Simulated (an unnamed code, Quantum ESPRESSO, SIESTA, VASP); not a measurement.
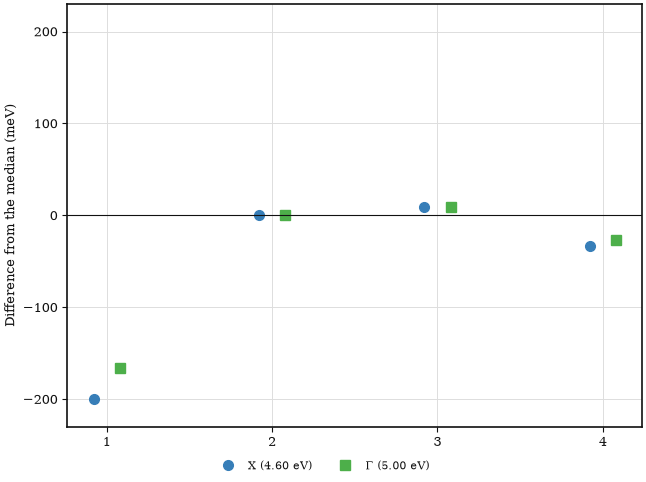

Lowest conduction level at each named k point, counted from the valence-band top at Γ, for HfO₂, space group P1 (No. 1), 12 atoms in the cell, atoms moved at random, drawn with an rms of 0.05 Å; a = 5.22 Å, b = 5.00 Å, c = 5.03 Å, α = 90.00°, β = 90.00°, γ = 90.00°. Four programs ran PBE (no spin polarisation, no spin-orbit coupling) on the same cell and 5×6×5 k mesh. The plot shows each result less the median of the plane-wave and all-electron runs, which the legend gives. In reduced coordinates of the cell that was run, X is (0, 0.5, 0). The cell is at 11 GPa in unnamed-code LAPW. The smallest gap over all k points computed is less than these values: 4.40 eV in unnamed-code LAPW, from the valence top at Γ to the conduction bottom at (0.2, 0.333, −0.4) in reduced coordinates.

**The programs are unnamed-code LAPW, Quantum ESPRESSO, SIESTA and VASP. Which number lies farthest out, and which program is it likely to be?**

Number 1, off by −200 meV at X; it is SIESTA (local basis). The numbers: 1 SIESTA; 2 unnamed-code LAPW; 3 Quantum ESPRESSO; 4 VASP.

The plane-wave and all-electron programs (unnamed-code LAPW, VASP and Quantum ESPRESSO) agree within 42 meV at these points; their potentials differ as well, also in the shells treated as valence. SIESTA departs by up to −200 meV (at X).

| program | kind | valence electrons | X (eV) | Γ (eV) |
| --- | --- | --- | --- | --- |
| SIESTA | local basis | 96 | 4.397 | 4.833 |
| unnamed-code LAPW | all-electron | – | 4.597 | 4.999 |
| Quantum ESPRESSO | plane waves | 96 | 4.606 | 5.008 |
| VASP | plane waves | 88 | 4.564 | 4.972 |

Settings. PseudoDojo 0.4 standard (PBE files), Fermi-Dirac smearing of 0.05 eV (SIESTA 5.4.2). all-electron LAPW, Fermi-Dirac smearing of 0.05 eV (unnamed code). SSSP 1.3 efficiency PBE, 816 eV cutoff, Fermi-Dirac smearing of 0.05 eV (Quantum ESPRESSO 7.5). VASP PAW PBE potentials, release 64 (Hf_pv, O), 520 eV cutoff, Fermi-Dirac smearing of 0.05 eV (VASP 6.6.1).

Spin-orbit coupling is left out, which matters for Hf. LDA, GGA and most meta-GGA functionals understate gaps. The cell comes from a database of computed structures, and whether it is the stable form of this composition wasn't checked. SIESTA: the basis of atomic orbitals isn't converged, which shifts gaps and empty levels.

How long it took:

|  | unnamed code | Quantum ESPRESSO | SIESTA | VASP |
| --- | --- | --- | --- | --- |
| wall time | 7.3 min | – | – | – |
| run on | 8 threads | 2 cores (one MPI rank each) | 1 thread | 1 core |
| processor | Arm Neoverse V2 | Arm Neoverse V1 | Arm Neoverse V1 | Intel Xeon Platinum 8488C (Sapphire Rapids) |
| launch command | `dft run input.yaml --threads 8 --pin off --max-ram 20480MiB --backend cpu --events-out ev --progress --plain --runs-dir out` | `OMP_NUM_THREADS=1 mpirun -n 2 pw.x -nk 2 -in pw.in > pw.out` | `siesta < HfO2.fdf > HfO2.out 2>&1` | `mpirun -np 1 vasp_std > vasp.out` |

Each time is that of a single run on a shared host, so it is rough. A time includes anything else that the run computed. The unnamed code was a development build.
